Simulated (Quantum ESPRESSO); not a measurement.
**Ge: 7 runs along one coordinate**

System: Ge (Fmmm, 4 atoms in the cell).
Method: Kohn-Sham DFT of a periodic cell, PBEsol, GBRV 1.5 PBEsol, no spin polarisation (Quantum ESPRESSO 7.5).

The 7 runs differ only in the geometry, by an even scaling of the cell at fixed fractional positions. The structure derives from a Materials Project entry.

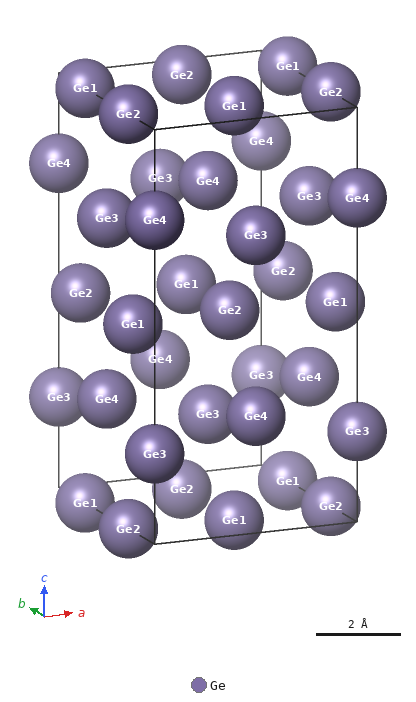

Figure 1. The structure of run 4 (spheres-only view of the cell 4 times as large as that of the calculation, set on its symmetry axes, seen slightly off an axis; atoms are numbered from 1 in the order of the input). An atom can appear more than once, as a periodic image.

### Input file of run 4
```
&CONTROL
  calculation = 'scf'
  prefix = 'pwscf'
  outdir = './tmp'
  pseudo_dir = './pseudo'
  tprnfor = .true.
  tstress = .true.
  disk_io = 'low'
/
&SYSTEM
  ibrav = 0
  celldm(1) = 8
  nat = 4
  ntyp = 1
  ecutwfc = 45
  ecutrho = 360
  nbnd = 38
  occupations = 'smearing'
  smearing = 'fd'
  degauss = 0.00367493
/
&ELECTRONS
  conv_thr = 8d-10
  electron_maxstep = 120
  mixing_beta = 0.5
/
ATOMIC_SPECIES
Ge    72.6300 ge_pbesol_v1.4.uspp.F.UPF
CELL_PARAMETERS alat
  0.0000000000000   0.6816572833597   1.2084007244167
  0.6213648627062   0.0000000000000   1.2084007244167
  0.6213648627062   0.6816572833597   0.0000000000000
ATOMIC_POSITIONS crystal
Ge     0.7264900000    0.2735100000    0.7264900000
Ge     0.2735100000    0.7264900000    0.2735100000
Ge     0.2181330000    0.2181330000    0.7818670000
Ge     0.7818670000    0.7818670000    0.2181330000
K_POINTS automatic
7 7 7 0 0 0
```

### File pp_density.in of run 4
```
&INPUTPP
  prefix = 'pwscf'
  outdir = './tmp'
  filplot = 'density.dat'
  plot_num = 0
/
&PLOT
  nfile = 1
  filepp(1) = 'density.dat'
  iflag = 3
  output_format = 6
  fileout = 'density.cube'
/
```

### File pp_potential.in of run 4
```
&INPUTPP
  prefix = 'pwscf'
  outdir = './tmp'
  filplot = 'potential.dat'
  plot_num = 11
/
&PLOT
  nfile = 1
  filepp(1) = 'potential.dat'
  iflag = 3
  output_format = 6
  fileout = 'potential.cube'
/
```

Command:
```bash
OMP_NUM_THREADS=1 mpirun -n 2 pw.x -nk 2 -in pw.in > pw.out
OMP_NUM_THREADS=1 mpirun -n 1 pp.x -in pp_density.in > pp_density.out
OMP_NUM_THREADS=1 mpirun -n 1 pp.x -in pp_potential.in > pp_potential.out
```

Lattice vectors (Å) and fractional positions of run 4:
```
   0.000000    2.885740    5.115665
   2.630497    0.000000    5.115665
   2.630497    2.885740    0.000000
Ge  0.726490  0.273510  0.726490
Ge  0.273510  0.726490  0.273510
Ge  0.218133  0.218133  0.781867
Ge  0.781867  0.781867  0.218133
```

Run 6 has the same physical settings and fractional positions; its lattice vectors (Å) are:
```
   0.000000    2.923715    5.182984
   2.665113    0.000000    5.182984
   2.665113    2.923715    0.000000
```

### Results, with one run withheld

| run | volume per atom (Å³) | free energy per atom, from the lowest run given (meV) | pressure (GPa) |
| --- | --- | --- | --- |
| 1 | 18.251 | 0.03 | 0.64 |
| 2 | 18.640 | 0.00 | −1.00 |
| 3 | 19.028 | 3.73 | −2.45 |
| 4 | 19.416 | 10.77 | −3.73 |
| 5 | 19.805 | 20.75 | −4.88 |
| 6 | 20.193 | ? | ? |
| 7 | 20.581 | 48.39 | −6.83 |

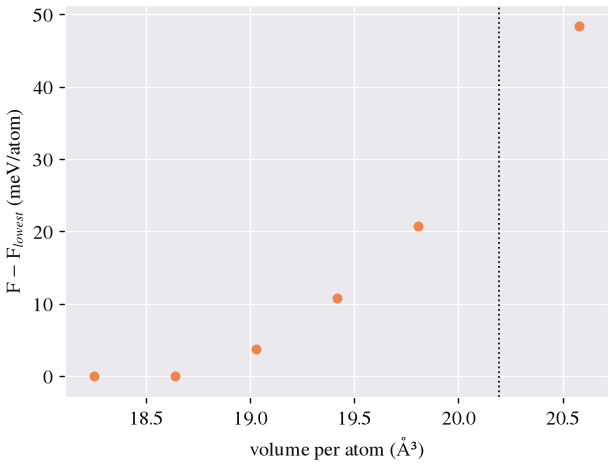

Figure 2. Free energy per atom of the runs given; the dotted line marks run 6.

What should run 6 give?

A cubic polynomial in V^(−2/3) (the Birch–Murnaghan form), fitted to the 6 runs given, misses them by at most 0.02 meV per atom. With x = V^(−2/3) − 0.13917 Å⁻², it reads F = 7.573 − 3935.2 x + 4.781e+05 x² + 7.2881e+05 x³ (meV per atom). At run 6 it gives 33.40 meV per atom, and the run itself gives 33.39. The slope of the fit gives a pressure −dF/dV of −5.72 GPa there, and the run prints −5.91 GPa. The two needn't agree exactly: the fit is approximate, and the printed stress is taken on a finite basis. The fit has its minimum at 18.445 Å³ per atom, where V d²F/dV² gives 77.2 GPa. Cell shape and fractional positions are held, so this is the stiffness under even scaling; the relaxed bulk modulus wasn't computed.

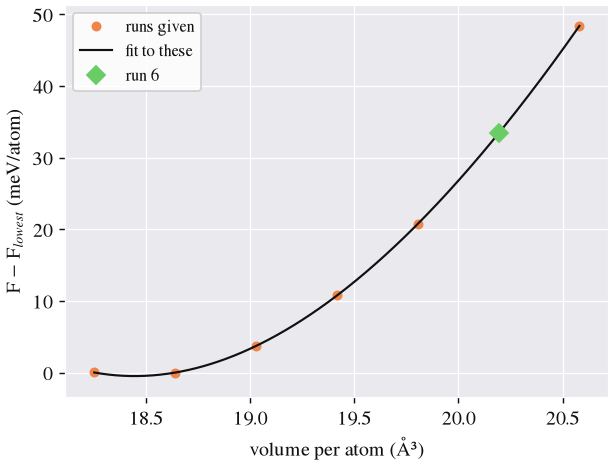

Figure 3. The fit and the withheld run.

### Some lines of the output (run 6)
```
[...]
     unit-cell volume          =     545.0760 (a.u.)^3
     number of k points=    64  Fermi-Dirac smearing, width (Ry)=  0.0037
     total energy              =    -852.70187315 Ry
     total energy              =    -852.70273601 Ry
     total energy              =    -852.70294583 Ry
     total energy              =    -852.70320010 Ry
     total energy              =    -852.70320588 Ry
     total energy              =    -852.70320609 Ry
     total energy              =    -852.70320610 Ry
     the Fermi energy is     9.6115 ev
!    total energy              =    -852.70320610 Ry
     The total energy is F=E-TS. E is the sum of the following terms:
     Computing stress (Cartesian axis) and pressure
          total   stress  (Ry/bohr**3)                   (kbar)     P=      -59.10
```

Timing: 7 timed runs behind this (PBEsol single point; inputs of 4 atoms) took 58 to 71 s of wall time each (median 59 s), on 2 MPI ranks of Arm Neoverse V1. The hosts were shared with other jobs.
